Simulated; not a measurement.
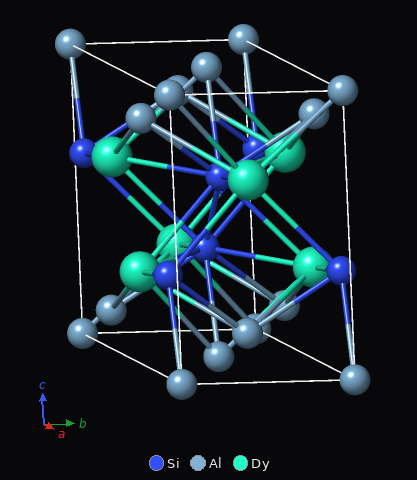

Structure drawing (ball-and-stick), viewed slightly off an axis. The conventional unit cell is drawn as a box.

Q: Determine the stoichiometry.

A: Dy2Al3Si2. The cell holds 4 Dy, 6 Al, 4 Si, counting shared atoms by their share.

Q: To which lattice type does it belong?

A: Base-centred monoclinic.

Q: State the space group and its number.

A: C2/m (No. 12), with Si on 4i, Al on 4i, Dy on 4i and Al on 2a.

Q: How many neighbours does Si have, and of what kind?

A: Each Si has five Dy, three Al and one Si.

Q: How do the bonded atoms link up through the crystal?

A: The bonds build a three-dimensional framework.

About the cell: it is a structure as deposited in the Crystallography Open Database, scaled to 101.2 % of the listed volume, and it is unrelaxed. The program was used for an electronic-structure calculation on it.

Cost: the run behind this (7 atoms in its input) took 10 min of wall time on one thread of Arm Neoverse V1, with a peak memory of 0.92 GiB. The host was shared, and the program was a development build.
